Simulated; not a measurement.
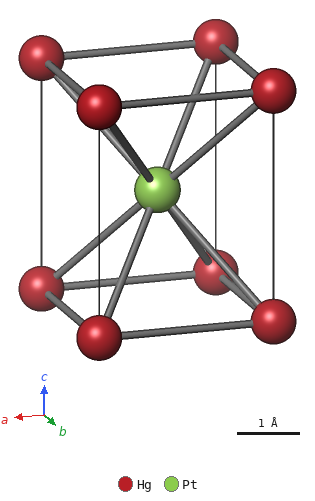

Phonons of solid HgPt, space group P4/mmm (No. 123), at the zone centre. The picture is a ball-and-stick view of the cell of the calculation, seen from a free direction.

Theory: DFT PBEsol, scalar-relativistic, plane waves, PAW.

The input:
```yaml
crystal:
  lattice:
    - [2.970404584, 0.0, 0.0]
    - [0.0, 2.970404584, 0.0]
    - [0.0, 0.0, 3.8911719967]
  atoms:
    - { symbol: Hg, position: [0.0, 0.0, 0.0] }
    - { symbol: Pt, position: [0.5, 0.5, 0.5] }
basis:
  ecutwfc: 420
kpoints:
  mp_grid: { grid: [14, 14, 12] }
hamiltonian:
  xc: pbesol
scf:
  occupations: { method: fermi_dirac, width: 0.15 }
output:
  eigenvalues: true
phonons:
  method: dfpt
  eigenvectors: true
```

Command:
```bash
dft run input.yaml --threads 1 --pin off --max-ram 3072MiB --backend cpu --events-out ev --progress --plain --runs-dir out
```

The frequencies depend somewhat on the k-mesh and the smearing.

### List the optical modes.

The calculation's cell holds 2 atoms, so there are 3 optical modes, in 2 levels. The optical modes span E_u + A₂u. No level is unstable.

| level | symmetry | frequency (cm⁻¹) | activity |
| --- | --- | --- | --- |
| 1 | E_u | 101 | infrared-active |
| 2 | A₂u | 151 | infrared-active |

The crystal is a metal, so free carriers screen the infrared response.

The modes drawn as arrows (one member of each degenerate set):

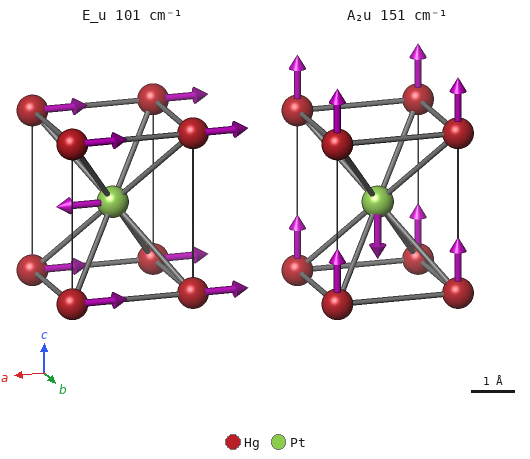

Timing: a run of the PBEsol phonon calculation behind this took 1.8 min (wall time) on one thread of Arm Neoverse V2, with a peak memory of 1.1 GiB. The host was shared, so the time is rough. The program was a development build.
